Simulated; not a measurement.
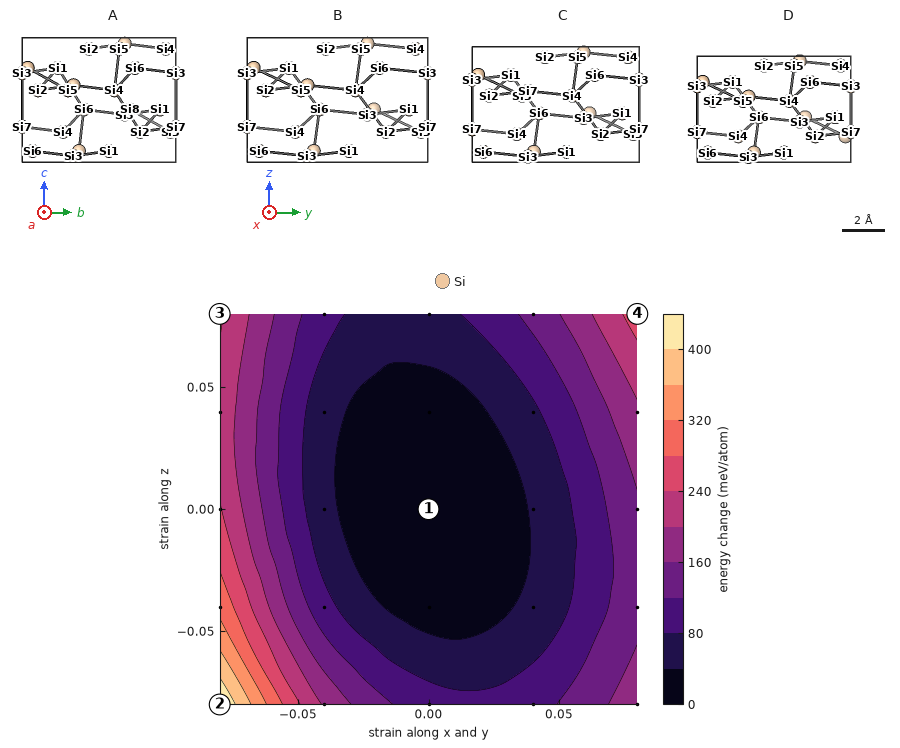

A scan of solid Si (R-3): the cell is strained equally along x and y and separately along z, with the atoms kept at their fractional coordinates. x, y and z are the Cartesian axes of the input. The map is interpolated between the computed points (dots). The frames are shuffled; each belongs to one numbered point. The picture is a ball-and-stick view of the conventional cell (3 times the calculation's cell), seen along the a axis. Lengths and directions refer to the drawn axes.

Computed with DFT LDA, scalar-relativistic, plane waves, PAW. (plane-wave cutoff 420 eV; k-point mesh 12 × 12 × 12; occupations gaussian; smearing width 0.15 eV; no spin polarisation). Energies (free energies at the smearing named) are counted from the relaxed crystal.

### Which frame belongs to which numbered point?

Point 1 is frame C, at (0.000, 0.000) and 0 meV/atom; 2 is frame D, at (−0.080, −0.080) and 438 meV/atom; 3 is frame A, at (−0.080, 0.080) and 245 meV/atom; 4 is frame B, at (0.080, 0.080) and 258 meV/atom. In pairs of (strain along x and y; strain along z): the lowest computed point lies at (0.000, 0.000) (0 meV/atom), the highest at (−0.080, −0.080) (438 meV/atom). The valley is tilted: raising the in-plane strain is made harder by raising the strain along z. Over the ranges scanned the energy rises more along the first axis, the in-plane strain. The pressure runs from −14.7 GPa at (0.080, 0.080) to 44.9 GPa at (−0.080, −0.080).

Time and hardware: 25 of the runs behind this (LDA single point; inputs of 8 atoms) took 9.5 to 21 s of wall time each (median 14 s), on 2 threads of virtual AMD Turin (Zen 5). Launch command: `dft run input.yaml --threads 2 --pin off --max-ram 5120MiB --backend cpu --events-out ev --progress --plain --runs-dir out`. The hosts were shared with other jobs. The program was a development build.
